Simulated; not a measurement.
Consider W.

The calculation's input:

```
crystal:
  lattice:
    - [0.0, 1.9885598007, 1.9885598007]
    - [1.9885598007, 0.0, 1.9885598007]
    - [1.9885598007, 1.9885598007, 0.0]
  atoms:
    - { symbol: W, position: [0.0, 0.0, 0.0] }
hamiltonian:
  xc: hse06
  pseudopotentials: { kind: paw }
kpoints:
  mp_grid: { grid: [6, 6, 6] }
scf:
  occupations: { method: fermi_dirac, width: 0.05 }
output:
  forces: true
  stress: true
  eigenvalues: true
  write_density: true
  write_potential: true
  elf: true
  volumetric_format: npy
```

Below, planes, directions and counts refer to the conventional cell (a = 3.98 Å, b = 3.98 Å, c = 3.98 Å, α = 90.00°, β = 90.00°, γ = 90.00°).

Space group Fm-3m; computed pressure about 11 GPa in this cell.

Computed with an electronic-structure code, Kohn-Sham DFT of a periodic cell, HSE06, built-in PAW.

> What will maps of the valence pseudo-density and electron localisation function show?

W–W (2.81 Å): ρ is about 0.38 e/Å³ halfway; the ELF is about 0.35 at the midpoint.

> Does the calculation give a band gap?

It has no gap at the Fermi level in this calculation.

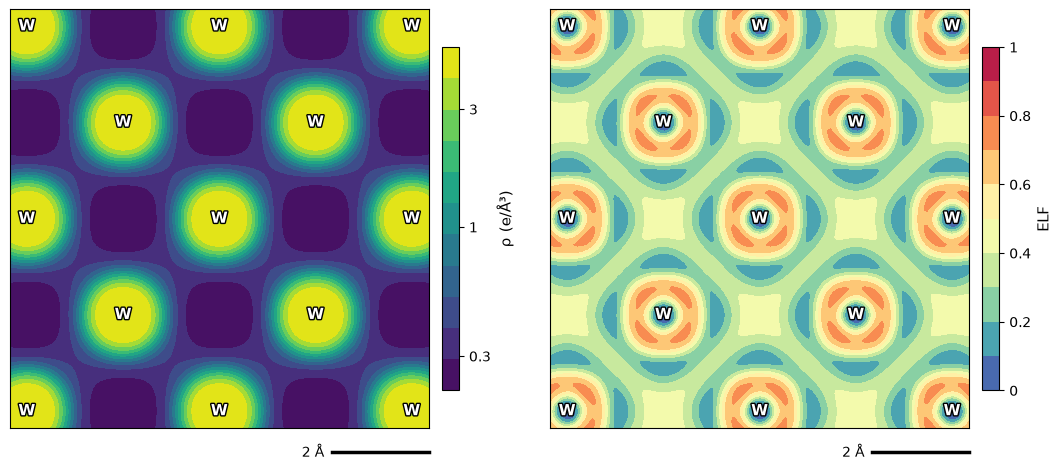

Computed valence pseudo-density and electron localisation function on the (100) plane of the conventional cell, in this order. 

In a PAW calculation such maps are meaningful between the atoms, not at the nuclei.

Time and hardware: a run of the HSE06 single point behind this took 9.4 s of wall time on one NVIDIA H100 GPU, with 2 threads of AMD EPYC 7R13 (Zen 3). The host was shared with other jobs. The program was a development build.
